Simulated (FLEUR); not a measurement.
## CaSe: 7 runs along one coordinate

System: CaSe (Fm-3m, 2 atoms in the cell).
Method: Kohn-Sham DFT of a periodic cell, PBE, all-electron, no spin polarisation (FLEUR MaX-R8.1 (later development tree)).

The 7 runs differ only in the geometry, by an even scaling of the cell at fixed fractional positions. The structure derives from an entry of the Crystallography Open Database.

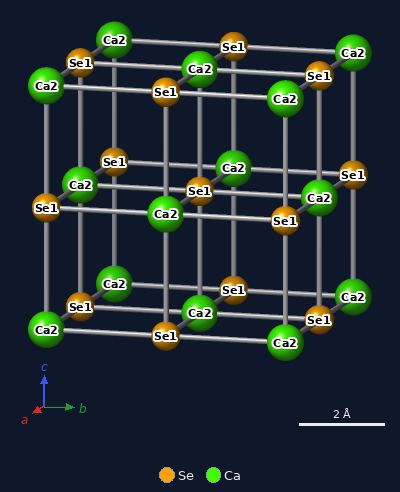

Figure 1. The structure of run 4 (ball-and-stick view of the cell 4 times as large as that of the calculation, set on its symmetry axes, seen slightly off an axis; atoms are numbered from 1 in the order of the input).

## Input of run 4
```
<?xml version="1.0" encoding="UTF-8" standalone="no"?>
<fleurInput fleurInputVersion="0.39">
   <comment>
      CaSe                                                                                                
   </comment>
   <calculationSetup>
      <cutoffs Kmax="3.8" Gmax="11.8" GmaxXC="11.8" numbands="0"/>
      <scfLoop itmax="60" minDistance="0.00001" maxIterBroyd="15" imix="Anderson" alpha="0.05" precondParam="0.0" spinf="2.0" sdNocoIR="T"/>
      <coreElectrons ctail="T" frcor="F" kcrel="0" coretail_lmax="0"/>
      <xcFunctional name="pbe" relativisticCorrections="F"/>
      <magnetism jspins="1"/>
      <soc l_soc="F" theta="0.0" phi="0.0" spav="F"/>
      <expertModes spex="0" secvar="F"/>
      <geometryOptimization l_f="T" forcealpha="1.0" forcemix="BFGS" epsdisp="0.0005" epsforce="0.0002"/>
      <ldaU l_linMix="F" mixParam="0.05" spinf="1.0"/>
   </calculationSetup>
   <cell>
      <bzIntegration valenceElectrons="26.0" mode="hist" fermiSmearingEnergy="0.00183747">
         <kPointListSelection listName="default-1"/>
         <!-- k-points included here -->
         <xi:include xmlns:xi="http://www.w3.org/2001/XInclude" href="kpts.xml"> </xi:include>
      </bzIntegration>
      <!-- symmetry operations included here -->
      <xi:include xmlns:xi="http://www.w3.org/2001/XInclude" href="sym.xml"> </xi:include>
      <bulkLattice scale="1.0">
         <bravaisMatrix>
            <row-1>    0.0000000000000000     5.5860304243175998     5.5860304243175998</row-1>
            <row-2>    5.5860304243175998     0.0000000000000000     5.5860304243175998</row-2>
            <row-3>    5.5860304243175998     5.5860304243175998     0.0000000000000000</row-3>
         </bravaisMatrix>
      </bulkLattice>
   </cell>
   <atomSpecies>
      <species name="Selenium (Se)" element="Se" atomicNumber="34">
         <mtSphere radius="2.51" gridPoints="857" logIncrement="0.015"/>
         <atomicCutoffs lmax="10" lnonsphr="8"/>
         <electronConfig flipSpins="F">
            <coreConfig>(1s1/2) (2s1/2) (2p1/2) (2p3/2) (3s1/2) (3p1/2) (3p3/2)</coreConfig>
            <valenceConfig>(3d3/2) (3d5/2) (4s1/2) (4p1/2) (4p3/2)</valenceConfig>
            <stateOccupation state="(4p1/2)" spinUp="0.666667" spinDown="0.666667"/>
            <stateOccupation state="(4p3/2)" spinUp="1.333333" spinDown="1.333333"/>
         </electronConfig>
         <energyParameters s="4" p="4" d="4" f="4"/>
         <lo type="SCLO" l="2" n="3" eDeriv="0"/>
         <lo type="SCLO" l="0" n="4" eDeriv="2"/>
         <lo type="SCLO" l="1" n="4" eDeriv="2"/>
         <lo type="SCLO" l="3" n="4" eDeriv="2"/>
      </species>
      <species name="Calcium (Ca)" element="Ca" atomicNumber="20">
         <mtSphere radius="2.51" gridPoints="857" logIncrement="0.014"/>
         <atomicCutoffs lmax="10" lnonsphr="8"/>
         <electronConfig flipSpins="F">
            <coreConfig>(1s1/2) (2s1/2) (2p1/2) (2p3/2)</coreConfig>
            <valenceConfig>(3s1/2) (3p1/2) (3p3/2) (4s1/2)</valenceConfig>
         </electronConfig>
         <energyParameters s="4" p="3" d="3" f="4"/>
         <lo type="SCLO" l="0" n="3" eDeriv="0"/>
         <lo type="HELO" l="1" n="4" eDeriv="0"/>
         <lo type="HELO" l="1" n="4" eDeriv="1"/>
         <lo type="SCLO" l="2" n="3" eDeriv="2"/>
         <lo type="SCLO" l="3" n="4" eDeriv="2"/>
      </species>
   </atomSpecies>
   <atomGroups>
      <atomGroup species="Selenium (Se)">
         <relPos label="                   1">1.000/2.000 1.000/2.000 1.000/2.000</relPos>
         <force calculate="T" relaxXYZ="TTT"/>
      </atomGroup>
      <atomGroup species="Calcium (Ca)">
         <relPos label="                   2">.0000000000 .0000000000 .0000000000</relPos>
         <force calculate="T" relaxXYZ="TTT"/>
      </atomGroup>
   </atomGroups>
   <output dos="F" band="F" slice="F">
      <checks vchk="F" cdinf="F"/>
      <bandDOS minEnergy="-.5*Htr" maxEnergy="0.5*Htr" sigma="0.015" storeEVData="T"/>
      <vacuumDOS vacdos="F" integ="F" star="F" nstars="0" locx1="0.0" locy1="0.0" locx2="0.0" locy2="0.0" nstm="0" tworkf="0.0"/>
      <unfoldingBand unfoldBand="F" supercellX="1" supercellY="1" supercellZ="1"/>
      <plotting iplot="0" polar="F">
         <plot TwoD="T" vec1="  1.0  0.0  0.0" vec2="  0.0  1.0  0.0" vec3="  0.0  0.0  1.0" zero="  0.0  0.0  0.0" file="plot"/>
      </plotting>
      <chargeDensitySlicing numkpt="0" minEigenval="0.0" maxEigenval="0.0" nnne="0" pallst="F"/>
      <specialOutput eonly="F"/>
      <moessbauerParams electricFieldGradient="T" isomerShift="T" coreHyperfine="T" valenceHyperfine="T"/>
      <magneticCircularDichroism mcd="F" energyLo="-10.0" energyUp="0.0"/>
   </output>
  <!-- We include the file relax.xml here to enable relaxations (see documentation) -->
  <xi:include xmlns:xi="http://www.w3.org/2001/XInclude" href="relax.xml"> <xi:fallback/> </xi:include>
</fleurInput>
```

Command:
```bash
inpgen -f crystal.txt -profile fastHighL; fleur_MPI
```

Run 2 has the same physical settings and fractional positions; its lattice vectors (Å) are:
```
   0.000000    2.916049    2.916049
   2.916049    0.000000    2.916049
   2.916049    2.916049    0.000000
```

## Results, with one run withheld

```csv
run,volume per atom (Å³),"free energy per atom, from the lowest run given (meV)",gap on the mesh (eV)
1,24.280,30.35,1.87
2,24.796,?,?
3,25.313,7.68,1.98
4,25.829,2.13,2.03
5,26.346,0.00,2.07
6,26.863,0.98,2.12
7,27.379,4.71,2.16
```

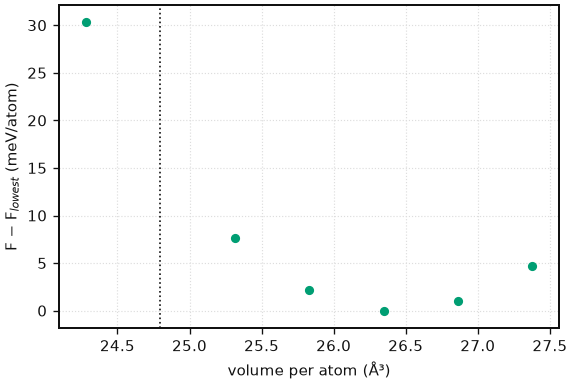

Figure 2. Free energy per atom of the runs given; the dotted line marks run 2.

Fit the runs given and predict run 2.

A cubic polynomial in V^(−2/3) (the Birch–Murnaghan form), fitted to the 6 runs given, misses them by at most 0.02 meV per atom. With x = V^(−2/3) − 0.11404 Å⁻², it reads F = 1.2556 + 1908.6 x + 7.0265e+05 x² − 1.9942e+05 x³ (meV per atom). At run 2 it gives 16.96 meV per atom, and the run itself gives 16.87. The fit has its minimum at 26.437 Å³ per atom, where V d²F/dV² gives 48.1 GPa: the bulk modulus at this level, since symmetry fixes the shape and the positions. The gap on the mesh goes, without turning, from 1.87 eV in run 1 to 2.16 eV in run 7; run 2 has 1.93 eV. These are gaps of this functional on this mesh, which can miss the band edges; they aren't the measured gap.

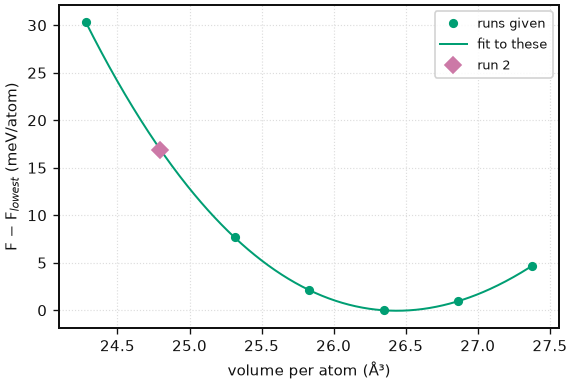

Figure 3. The fit and the withheld run.

## Output (run 2)
```
Welcome to FLEUR        (www.flapw.de)
      MaX-Release 8.1          (www.max-centre.eu)

 ========== k-point set info ==========
 Selected k-point list: default-1
 k-point list type: mesh
 8 x 8 x 8
 Number of k points: 29

 ------------Calculation Setup---------------------------
 Number of MPI-tasks      :            1
 Number of PE/node        :            1
 Number of OMP-threads    :            1
 Most efficient MPI parallelization for:
           1          29
 Additional eigenvalue parallelization possible
 Number of basis functions:          401
 Approximate size of matrices (H+S) per k-point:         0.002 GB
 --------------------------------------------------------

 Iteration:     1   Distance:       4.40438452 me/bohr^3

 Iteration:     2   Distance:       4.06991883 me/bohr^3

 Iteration:     3   Distance:       2.08002451 me/bohr^3

 Iteration:     4   Distance:       0.78745326 me/bohr^3

 Iteration:     5   Distance:       0.72128927 me/bohr^3

 Iteration:     6   Distance:       0.10411519 me/bohr^3

 Iteration:     7   Distance:       0.09490693 me/bohr^3

 Iteration:     8   Distance:       0.03531603 me/bohr^3

 Iteration:     9   Distance:       0.00999858 me/bohr^3

 Iteration:    10   Distance:       0.00601326 me/bohr^3

 Iteration:    11   Distance:       0.00101345 me/bohr^3

 Iteration:    12   Distance:       0.00040615 me/bohr^3

 Iteration:    13   Distance:       0.00009326 me/bohr^3

 Iteration:    14   Distance:       0.00001363 me/bohr^3

 Iteration:    15   Distance:       0.00000665 me/bohr^3

 ********************************************************************
 Run finished successfully
 Stop message:
   all done
 ********************************************************************
```

Wall times with 2 atoms in the input: PBE equation of state (6 runs), 17 to 19 s each; PBE single point, 31 s. They ran on one thread of AMD EPYC 9R45 (Zen 5). Each time covers all that its run computed. The hosts were shared with other jobs, which can slow a run.
